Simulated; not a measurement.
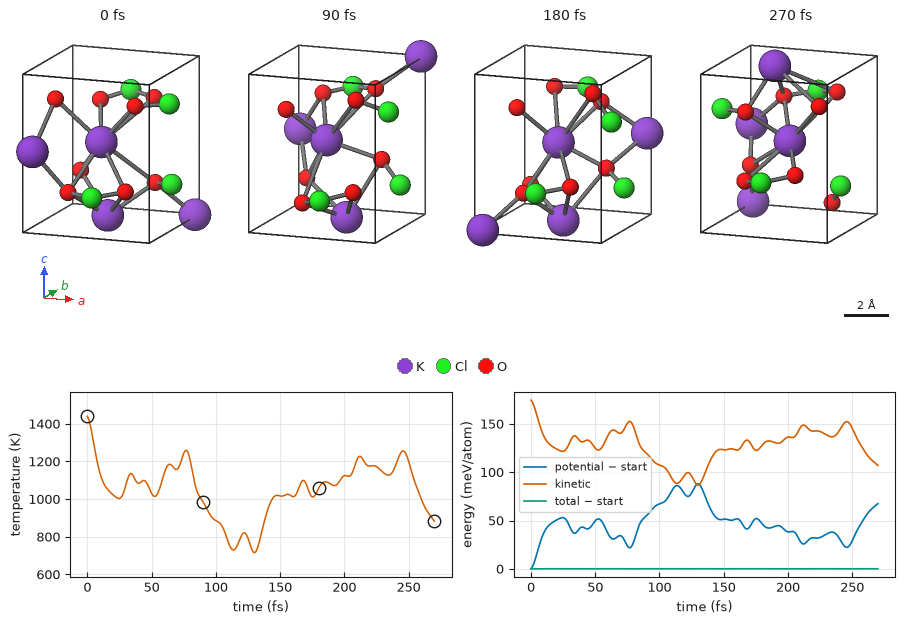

First-principles dynamics of a 16-atom cell of KClO2, 270 fs long. It starts from the last geometry of an earlier run, with fresh velocities. Frames and the history of the run. A ball-and-stick model of the simulation cell, seen slightly off an axis. Atoms that leave the cell re-enter on the other side. Bonds to atoms that aren't drawn are left out.

All numbers below come from DFT PBE, scalar-relativistic, plane waves, PAW. Set-up: plane-wave cutoff 420 eV; k-point mesh 2 × 2 × 2; Fermi-Dirac smearing 0.05 eV; low-accuracy preset; constant energy (NVE); velocities drawn for 1440 K; time step 1 fs.

Q: What happens in this trajectory?

A: The mean temperature in the second half is 1083 K (standard deviation 96 K). The potential energy in the second half lies on average 43.4 meV per atom above the first frame. In the second half of the run the atoms are, in the root-mean-square, this far from where they began (common drift taken out): O 0.68 Å, K 0.66 Å, Cl 0.66 Å. Against the typical shortest distance between atoms in the first frame, about 1.6 Å these are large excursions, but over 270 fs one can't yet tell strong vibration from the start of diffusion.

Limits of the set-up: the program's low-accuracy preset was used.

The run took 16 min on 1 thread of Intel(R) Xeon(R) Platinum 8488C (Sapphire Rapids) (shared host), peak memory 0.72 GiB.
